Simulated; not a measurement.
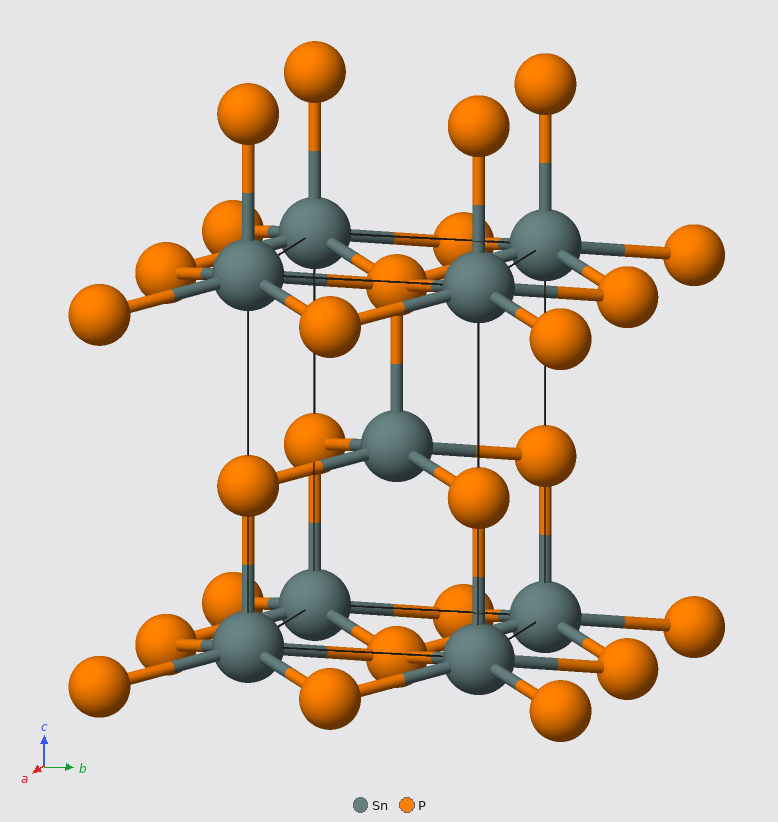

Ball-and-stick model, viewed slightly off an axis. The wireframe shows the conventional unit cell. Some neighbours outside the box are added.

The bonds drawn are P–Sn up to 3.20 Å (cut-off distances).

The composition is SnP.

To which atoms is each Sn bonded?

Answer. Each Sn has five P in a distorted square pyramidal arrangement.

Give the coordination environment of P.

Answer. Each P has five Sn in a distorted square pyramidal arrangement.

How do the bonded atoms link up through the crystal?

Answer. The bonds build a three-dimensional framework.

The structure was taken from a structure as deposited in the Crystallography Open Database. Earlier steps of the study, as a rule a relaxation of our own, may have changed the cell and positions, so they can lie some per cent off the listed ones. It was the input of a calculation with the program.

The PBE single point behind this (2 atoms in its input) needed 30 s on 2 threads of Arm Neoverse V2, with a peak memory of 0.51 GiB. The host was shared, and the program was a development build.
